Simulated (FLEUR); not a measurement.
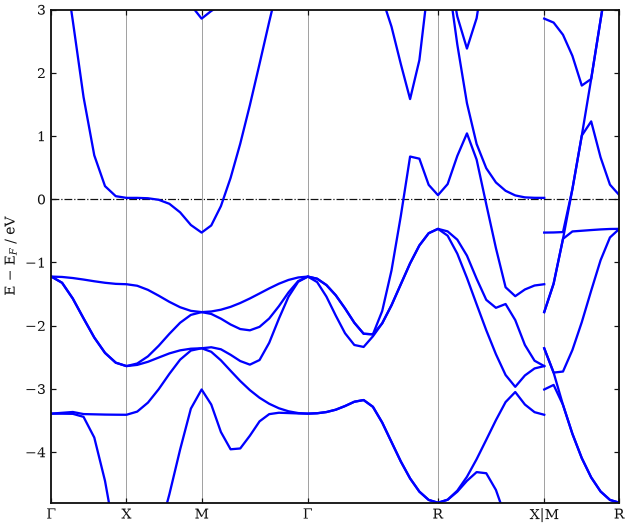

Band structure. Energies are counted from the Fermi level.

### Which Bravais lattice do the labels of the path belong to?

A simple cubic lattice: the path Γ–X–M–Γ–R–X|M–R runs through the special points of its Brillouin zone.

System: CsCl-type RhIn, space group Pm-3m (No. 221), 2 atoms in the cell.

```xyz
2
Lattice="3.1960 0.0000 0.0000 0.0000 3.1960 0.0000 0.0000 0.0000 3.1960" Properties=species:S:1:pos:R:3 pbc="T T T"
In    1.5980    1.5980    1.5980
Rh    0.0000    0.0000    0.0000
```

Level of theory: LDA, all-electron, no spin polarisation, no spin-orbit coupling, 8×8×8 k mesh, Fermi-Dirac smearing of 0.05 eV; code FLEUR MaX-R8.1 (later development tree).

### Is there a gap at the Fermi level?

A metal: 2 bands cross the Fermi level along this path.

### Which levels at M lie nearest to the Fermi level?

At M the nearest levels lie 0.53 eV below and 2.86 eV above the Fermi level.

Spin-orbit coupling is left out, which matters for In. Bands are joined in order of energy, so crossings between the computed points show as kinks or gaps.

The LDA band structure behind this (2 atoms in its input) took 60 s of wall time on one thread of AMD EPYC 7R43 (Zen 3). Launch command: `inpgen -f crystal.txt -profile fastHighL; fleur_MPI; fleur_MPI (bands)`. The host was shared, so the time is rough.
